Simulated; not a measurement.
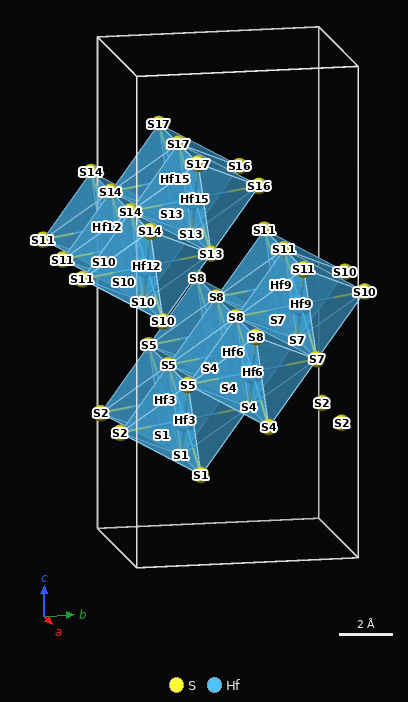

**Figure 1.** The structure as given in the input (polyhedral view of the 2 × 1 repeat of the cell, with the vacuum cut short, seen slightly off an axis; polyhedra are completed across the faces of the cell; atoms are numbered from 1 in the order of the input). An atom can appear more than once, as a periodic image.

## Hf$_{5}$S$_{12}$: a changed input and its effect

System: Hf$_{5}$S$_{12}$ (slab, 17 atoms in the cell).
Method of run 1: DFT PBEsol, scalar-relativistic, plane waves, PAW, no spin polarisation.

The structure derives from a Materials Project entry. Text and figures count atoms from 1; the logs count them from 0 in places.

### Input file, run 1
```yaml
crystal:
  lattice:
    - [3.5922573106, 0.0, 0.0]
    - [0.0, 8.6064923443, 0.0]
    - [0.0, 0.0, 27.1267017704]
  atoms:
    - { symbol: S, position: [0.0, 0.2905928992, 0.27648035] }
    - { symbol: S, position: [0.5, 0.9707277691, 0.3273387949] }
    - { symbol: Hf, position: [0.5, 0.2613206682, 0.341527658] }
    - { symbol: S, position: [0.5, 0.5519135674, 0.355716521] }
    - { symbol: S, position: [0.0, 0.2320484373, 0.4065749659] }
    - { symbol: Hf, position: [0.0, 0.5226413365, 0.420763829] }
    - { symbol: S, position: [0.0, 0.8132342357, 0.434952692] }
    - { symbol: S, position: [0.5, 0.4933691055, 0.485811137] }
    - { symbol: Hf, position: [0.5, 0.7839620047, 0.5] }
    - { symbol: S, position: [0.5, 0.0745549039, 0.514188863] }
    - { symbol: S, position: [0.0, 0.7546897738, 0.565047308] }
    - { symbol: Hf, position: [0.0, 0.0452826729, 0.579236171] }
    - { symbol: S, position: [0.0, 0.3358755721, 0.5934250341] }
    - { symbol: S, position: [0.5, 0.016010442, 0.644283479] }
    - { symbol: Hf, position: [0.5, 0.3066033412, 0.658472342] }
    - { symbol: S, position: [0.5, 0.5971962404, 0.6726612051] }
    - { symbol: S, position: [0.0, 0.2773311102, 0.72351965] }
basis:
  ecutwfc: 420
kpoints:
  mp_grid: { grid: [1, 3, 1] }
hamiltonian:
  xc: pbesol
scf:
  occupations: { method: gaussian, width: 0.05 }
output:
  forces: true
  stress: true
  eigenvalues: true
efield:
  axis: 3
  dipole_correction: true
  ramp_width: 0.04
```

Command:
```bash
dft run input.yaml --threads 2 --pin off --max-ram 5120MiB --backend cpu --events-out ev --progress --plain --runs-dir out
```

Hardware: 2 threads of AMD EPYC (Zen 5), 32 GiB of memory available, shared host.

### Output, shortened to warnings, some set-up lines, iterations and results (run 1)
```
Basis set: ecut = 420 eV, 16275 PW (Γ), exchange–correlation on 50×120×384 points (8 copies of the dense FFT grid, shifted against one another)
Symmetry: 2 space group operations
k-points: 2 of 3 (time reversal used)
Initial density: superposition of atomic densities (neutral atoms: chi_scale 0, normalization atom), corrected by the library's trained network
[...]
SCF iter   1: F=—  HF=-88614.376664 eV  |F-HF|=—  |Δ(HF+E_count)|=         —  Δρ=2.01e-2  dr2=6.65e0  ethr=1.77e-3  p=-0.000 e·Å  D=-1.52e-11 V/Å  ΔV_dip=0.00 eV  …
SCF iter   2: F=—  HF=-88614.878586 eV  |F-HF|=—  |Δ(HF+E_count)|=   5.02e-1  Δρ=2.99e-2  dr2=7.10e0  ethr=1.77e-3  p=0.000 e·Å  D=1.42e-6 V/Å  ΔV_dip=-0.00 eV  …
SCF iter   3: F=—  HF=-88613.851347 eV  |F-HF|=—  |Δ(HF+E_count)|=    1.03e0  Δρ=2.66e-3  dr2=8.96e-2  ethr=1.77e-3  p=-0.000 e·Å  D=-7.67e-6 V/Å  ΔV_dip=0.00 eV  …
SCF iter   4: F=—  HF=-88613.857596 eV  |F-HF|=—  |Δ(HF+E_count)|=   6.25e-3  Δρ=1.21e-3  dr2=2.06e-2  ethr=4.43e-5  p=-0.000 e·Å  D=-5.05e-6 V/Å  ΔV_dip=0.00 eV  …
SCF iter   5: F=—  HF=-88613.859239 eV  |F-HF|=—  |Δ(HF+E_count)|=   1.64e-3  Δρ=5.19e-4  dr2=5.70e-3  ethr=1.02e-5  p=-0.000 e·Å  D=-7.02e-6 V/Å  ΔV_dip=0.00 eV  …
[... 7 lines ...]
SCF iter  13: F=—  HF=-88613.859185 eV  |F-HF|=—  |Δ(HF+E_count)|=   3.62e-7  Δρ=5.90e-6  dr2=1.91e-6  ethr=4.49e-9  p=0.000 e·Å  D=3.50e-8 V/Å  ΔV_dip=-0.00 eV  …
SCF iter  14: F=—  HF=-88613.859185 eV  |F-HF|=—  |Δ(HF+E_count)|=   2.65e-8  Δρ=4.01e-6  dr2=6.43e-7  ethr=9.45e-10  p=0.000 e·Å  D=2.15e-7 V/Å  ΔV_dip=-0.00 eV  …
SCF iter  15: F=—  HF=-88613.859185 eV  |F-HF|=—  |Δ(HF+E_count)|=   1.20e-7  Δρ=2.42e-6  dr2=1.79e-7  ethr=3.18e-10  p=0.000 e·Å  D=1.56e-7 V/Å  ΔV_dip=-0.00 eV  …
SCF iter  16: F=-88613.859185 eV  HF=-88613.859185 eV  |F-HF|=7.83e-8  |Δ(HF+E_count)|=   1.02e-8  Δρ=1.82e-6  dr2=8.97e-8  ethr=4.95e-11  p=0.000 e·Å  D=2.99e-8 V/Å  …
SCF 1 converged in 16 iterations: F = -88613.859185 eV  dr2 = 8.97e-8
SCF converged after 16 iterations
Free energy (F): -88613.859185 eV
Harris-Foulkes:  -88613.859185 eV  (|F-HF|=7.83e-8)
Internal energy: -88613.812947 eV  (E = F + TS)
E sigma→0 (E₀):  -88613.836066 eV
Entropy (-TS):   -0.046238 eV (-2.720 meV/atom)
Fermi energy:    0.232816 eV
Dipole field:    D = 0.000027 V/Å  (p = 0.000126 e·Å, saw-weighted, corrected)
Work function:   Φ+ = 6.7081 eV   Φ− = 6.7088 eV
Levels:          The Fermi level and band energies are counted from a zero that moves with the ramp; work functions are not
--- Per-component energies (eV) ---
  E_band       = -2768.389442
  E_kinetic    = 3403.596709
  E_local      = -222691.373384  (includes V_loc(G=0)·N_el)
  E_nonlocal   = -5850.887128
  E_hartree    = 108841.820411
  E_xc         = -2634.783658
  E_vxc        = -2368.346214  (∫ρ·V_xc dr)
  E_paw        = -41039.837596  (= ΣΔE_a)
  E_vpaw       = 7055.033902  (= ΣTr[D̂ρ^β])
  E_aug_tail   = 0.000012  (compensation charges beyond the density's cutoff)
  E_efield     = 0.000000  (sawtooth field / dipole correction)
  E_vefield    = 0.000000  (∫n·V_field dr)
  E_ewald      = 71350.652838
  E_core_change = 6.998850  (= ΣΔE_core)
  E_smearing   = -0.046238  (= −TS)
  E_closure    = 0.000000  (closes the sum)
  Σ components = -88613.859185   (vs F -88613.859185, Δ=0.00e0)
--- Forces (eV/Å), atoms counted from 1 ---
  atom   1  S      0.00000000    -0.67420409     2.29304591
  atom   2  S     -0.00000000     0.44488143    -0.10334860
  atom   3  Hf    -0.00000000    -0.14396181    -1.93095115
  atom   4  S      0.00000000    -0.10210883     1.46509101
  atom   5  S     -0.00000000     0.31821581    -0.70936504
  atom   6  Hf    -0.00000000    -0.27682629    -0.32666103
  atom   7  S      0.00000000    -0.23506748     1.33435451
  atom   8  S     -0.00000000     0.50637097    -1.29574177
  atom   9  Hf    -0.00000000    -0.00000244    -0.00000415
  atom  10  S      0.00000000    -0.50636714     1.29574590
  atom  11  S     -0.00000000     0.23506612    -1.33434872
  atom  12  Hf     0.00000000     0.27682518     0.32665157
  atom  13  S      0.00000000    -0.31821256     0.70936484
  atom  14  S     -0.00000000     0.10211347    -1.46508343
  atom  15  Hf     0.00000000     0.14392245     1.93093700
  atom  16  S      0.00000000    -0.44486539     0.10335723
  atom  17  S     -0.00000000     0.67421215    -2.29304690
  max |Σ_I F_I| component: 8.45e-6 eV/Å
--- Stress (GPa, compression-positive) ---
        7.814327       0.000000       0.000000
        0.000000      -0.087897       1.158030
        0.000000       1.158030      -3.900313
  P = ⅓ Tr σ = 1.2754 GPa (12.754 kbar)
```

For run 2 the input was changed thus:
```diff
-  ecutwfc: 420
+  ecutwfc: 120
-  mp_grid: { grid: [1, 3, 1] }
+  mp_grid: { grid: [7, 3, 1] }
+  max_iter: 64
```

Predict how the results change.

The free energy of run 2 is 33990.7 meV per atom higher, the joint effect of these numerical settings. The largest force goes from 2.390 to 2.033 eV/Å. The work function goes from 6.71 to 8.28 eV. The number of SCF iterations is the same. The irreducible k-points go from 2 to 8. The plane waves at Γ go from 16275 to 2501.

### Output, shortened to warnings, some set-up lines, iterations and results (run 2)
```
Warning: basis.ecutwfc = 120 eV is below the records' recommended 420 eV, and the density's cutoff is lower with it unless basis.ecutrho_ratio is high enough to keep the records' density cutoff: compare with a run at a higher cutoff
WARN: efield: at this solve's end the planar-averaged density reaches 3.14e-4 e/Å³ inside the ramp window [0.9431, 0.0569] (bound 1e-5 e/Å³); the window's nearer edge stands 5.96 Å from this solve's nearest atom along the axis. Its work functions, free energy, forces, stress, dipole, levels and responses can be off, and this figure does not tell by how much. The cell may have no vacuum along …
Basis set: ecut = 120 eV, 2501 PW (Γ), exchange–correlation on 30×64×200 points (8 copies of the dense FFT grid, shifted against one another)
Symmetry: 2 space group operations
k-points: 8 of 21 (time reversal used)
Initial density: superposition of atomic densities (neutral atoms: chi_scale 0, normalization atom), corrected by the library's trained network
[...]
SCF iter   1: F=—  HF=-88218.038556 eV  |F-HF|=—  |Δ(HF+E_count)|=         —  Δρ=1.74e-1  dr2=1.72e2  ethr=1.77e-3  p=-0.000 e·Å  D=-1.53e-11 V/Å  ΔV_dip=0.00 eV  …
SCF iter   2: F=—  HF=-88079.608399 eV  |F-HF|=—  |Δ(HF+E_count)|=    1.38e2  Δρ=1.18e-1  dr2=4.63e2  ethr=1.77e-3  p=-0.001 e·Å  D=-1.75e-4 V/Å  ΔV_dip=0.00 eV  …
SCF iter   3: F=—  HF=-88036.368250 eV  |F-HF|=—  |Δ(HF+E_count)|=    4.32e1  Δρ=2.05e-2  dr2=4.42e0  ethr=1.77e-3  p=0.002 e·Å  D=3.63e-4 V/Å  ΔV_dip=-0.01 eV  …
SCF iter   4: F=—  HF=-88036.074619 eV  |F-HF|=—  |Δ(HF+E_count)|=   2.94e-1  Δρ=5.16e-3  dr2=8.92e-1  ethr=1.77e-3  p=0.001 e·Å  D=1.77e-4 V/Å  ΔV_dip=-0.00 eV  …
SCF iter   5: F=—  HF=-88036.058399 eV  |F-HF|=—  |Δ(HF+E_count)|=   1.62e-2  Δρ=3.04e-3  dr2=3.12e-1  ethr=4.42e-4  p=-0.001 e·Å  D=-1.94e-4 V/Å  ΔV_dip=0.01 eV  …
[... 7 lines ...]
SCF iter  13: F=—  HF=-88036.016577 eV  |F-HF|=—  |Δ(HF+E_count)|=   1.37e-6  Δρ=1.98e-5  dr2=1.49e-5  ethr=1.84e-8  p=-0.000 e·Å  D=-1.02e-6 V/Å  ΔV_dip=0.00 eV  …
SCF iter  14: F=—  HF=-88036.016577 eV  |F-HF|=—  |Δ(HF+E_count)|=   6.01e-7  Δρ=9.31e-6  dr2=3.53e-6  ethr=7.39e-9  p=-0.000 e·Å  D=-9.41e-7 V/Å  ΔV_dip=0.00 eV  …
SCF iter  15: F=—  HF=-88036.016577 eV  |F-HF|=—  |Δ(HF+E_count)|=   5.47e-8  Δρ=3.90e-6  dr2=4.92e-7  ethr=1.75e-9  p=-0.000 e·Å  D=-1.12e-6 V/Å  ΔV_dip=0.00 eV  …
SCF iter  16: F=-88036.016576 eV  HF=-88036.016577 eV  |F-HF|=9.52e-8  |Δ(HF+E_count)|=   1.53e-8  Δρ=1.58e-6  dr2=9.22e-8  ethr=4.95e-11  p=-0.000 e·Å  D=-4.87e-7 V/Å  …
SCF 1 converged in 16 iterations: F = -88036.016576 eV  dr2 = 9.22e-8
SCF converged after 16 iterations
Free energy (F): -88036.016576 eV
Harris-Foulkes:  -88036.016577 eV  (|F-HF|=9.52e-8)
Internal energy: -88036.004803 eV  (E = F + TS)
E sigma→0 (E₀):  -88036.010690 eV
Entropy (-TS):   -0.011774 eV (-0.693 meV/atom)
Fermi energy:    -0.583409 eV
Dipole field:    D = 0.000103 V/Å  (p = 0.000480 e·Å, saw-weighted, corrected)
Work function:   Φ+ = 8.2766 eV (in doubt: plateau slope 7.9e-2 eV/Å)   Φ− = 8.2794 eV (in doubt: plateau slope 7.9e-2 eV/Å)
Levels:          The Fermi level and band energies are counted from a zero that moves with the ramp; work functions are not
Vacuum region:   at the solve's end the planar-averaged density reaches 3.14e-4 e/Å³ inside the ramp window [0.9431, 0.0569] (bound 1e-5 e/Å³)
--- Per-component energies (eV) ---
  E_band       = -5184.928291
  E_kinetic    = 3838.129262
  E_local      = -220733.929402  (includes V_loc(G=0)·N_el)
  E_nonlocal   = -5091.882387
  E_hartree    = 107171.953785
  E_xc         = -2669.046183
  E_vxc        = -2425.626492  (∫ρ·V_xc dr)
  E_paw        = -41908.768608  (= ΣΔE_a)
  E_vpaw       = 4884.577295  (= ΣTr[D̂ρ^β])
  E_aug_tail   = -0.112957  (compensation charges beyond the density's cutoff)
  E_efield     = 0.000000  (sawtooth field / dipole correction)
  E_vefield    = 0.000000  (∫n·V_field dr)
  E_ewald      = 71350.652838
  E_core_change = 6.998850  (= ΣΔE_core)
  E_smearing   = -0.011774  (= −TS)
  E_closure    = -0.000000  (closes the sum)
  Σ components = -88036.016576   (vs F -88036.016576, Δ=0.00e0)
--- Forces (eV/Å), atoms counted from 1 ---
  atom   1  S      0.00000000    -0.50958519     1.96759209
  atom   2  S      0.00000000     1.99619754     0.31889053
  atom   3  Hf     0.00000000    -0.19821937     0.18032421
  atom   4  S      0.00000000    -0.04723822     0.91883194
  atom   5  S      0.00000000     0.84356327     0.03140361
  atom   6  Hf    -0.00000000    -1.22066111    -0.48815826
  atom   7  S      0.00000000    -0.36211425     0.59454376
  atom   8  S     -0.00000000     0.64059519    -0.47518878
  atom   9  Hf     0.00000000    -0.00008260     0.00002628
  atom  10  S      0.00000000    -0.64028859     0.47519694
  atom  11  S     -0.00000000     0.36227916    -0.59457662
  atom  12  Hf     0.00000000     1.22070264     0.48818340
  atom  13  S     -0.00000000    -0.84391468    -0.03149511
  atom  14  S     -0.00000000     0.04687588    -0.91874477
  atom  15  Hf    -0.00000000     0.19843198    -0.18066442
  atom  16  S     -0.00000000    -1.99657148    -0.31884646
  atom  17  S     -0.00000000     0.50916177    -1.96750114
  max |Σ_I F_I| component: 8.68e-4 eV/Å
--- Stress (GPa, compression-positive) ---
       -9.619453      -0.000000      -0.000000
[...]
```

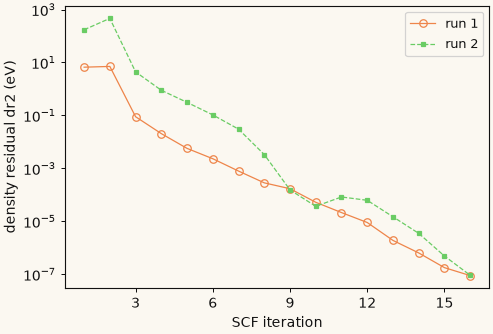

**Figure 2.** Convergence of the two runs: density residual dr2 against the SCF iteration. Run 1 takes 16 iterations in all, and run 2 takes 16.

### The two runs side by side

| quantity | run 1 | run 2 |
| --- | --- | --- |
| outcome | converged | converged |
| free energy per atom (eV) | −5212.5800 | −5178.5892 |
| energy per atom, smearing taken to zero (eV) | −5212.5786 | −5178.5889 |
| gap on the mesh (eV) | 0.00 | 0.00 |
| work function (eV) | 6.71 | 8.28 |
| largest force (eV/Å) | 2.390 | 2.033 |
| SCF iterations | 16 | 16 |
| irreducible k-points | 2 | 8 |
| plane waves at Γ | 16275 | 2501 |
| wall time (shared host) | 6.7 s | 4.8 s |

For both runs: Spin–orbit coupling is left out, which matters for Hf. For run 1: The k-point mesh may be coarse for a cell of this size, so the results may not be converged. For run 2: Warnings: the cutoff is below the recommended one; the density in the vacuum is higher than it should be, so vacuum levels may be off.
